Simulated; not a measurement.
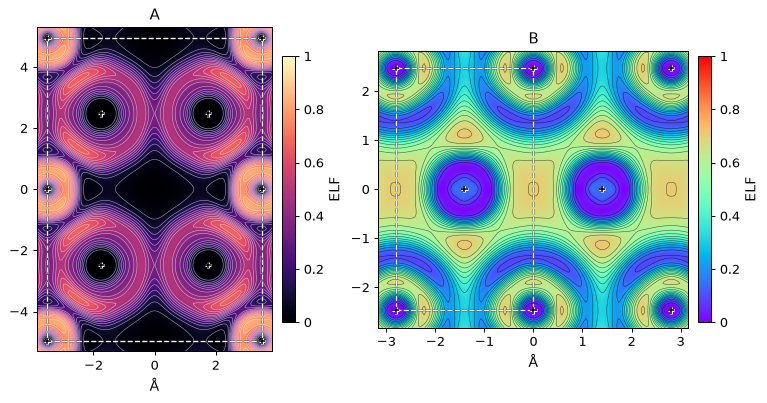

The ELF of 2 systems, each on a plane through atoms (crosses mark nuclei in the plane).

Computed with an electronic-structure code, DFT r2SCAN, scalar-relativistic, plane waves, PAW.

System 1: TiAl, the (011) plane of the conventional cell. Space group P4/mmm; computed without spin polarisation.

System 2: ZrSb$_{2}$, the (110) plane of the conventional cell. Space group Fm-3m; started from the fluorite_225 prototype, which need not be the ambient phase.

```yaml
crystal:
  lattice:
    - [7.00880, 0.00000, 0.00000]
    - [0.00000, 7.00880, 0.00000]
    - [0.00000, 0.00000, 7.00880]
  atoms:
    - { symbol: Zr, position: [0.00000, 0.00000, 0.00000] }
    - { symbol: Zr, position: [0.50000, 0.50000, 0.00000] }
    - { symbol: Zr, position: [0.50000, 0.00000, 0.50000] }
    - { symbol: Zr, position: [0.00000, 0.50000, 0.50000] }
    - { symbol: Sb, position: [0.25000, 0.25000, 0.25000] }
    - { symbol: Sb, position: [0.75000, 0.75000, 0.25000] }
    - { symbol: Sb, position: [0.75000, 0.25000, 0.75000] }
    - { symbol: Sb, position: [0.25000, 0.75000, 0.75000] }
    - { symbol: Sb, position: [0.75000, 0.25000, 0.25000] }
    - { symbol: Sb, position: [0.25000, 0.75000, 0.25000] }
    - { symbol: Sb, position: [0.25000, 0.25000, 0.75000] }
    - { symbol: Sb, position: [0.75000, 0.75000, 0.75000] }
```

**Match each panel to its system.**

Panel A is system 2, ZrSb$_{2}$: the plane holds Zr and Sb. Zr–Sb (3.03 Å): the ELF peaks at about 0.65 in the valence shell of Sb, 1.3 Å from its nucleus, and is about 0.55 at the midpoint. Panel B is system 1, TiAl: the plane holds Ti and Al. Ti–Ti (2.81 Å): the ELF is about 0.30 at the midpoint.

Time and hardware: of two timed runs behind this (r2SCAN cell relaxation; inputs of 2 to 3 atoms), the shorter took 58 s of wall time and the longer 1.8 min, on one thread of AMD EPYC 7B13 (Zen 3) or Arm Neoverse N1. Launch command: `dft run input.yaml --threads 1 --pin off --max-ram 2560MiB --backend cpu --events-out ev --progress --plain --runs-dir out`. The hosts were shared, and the program was a development build.
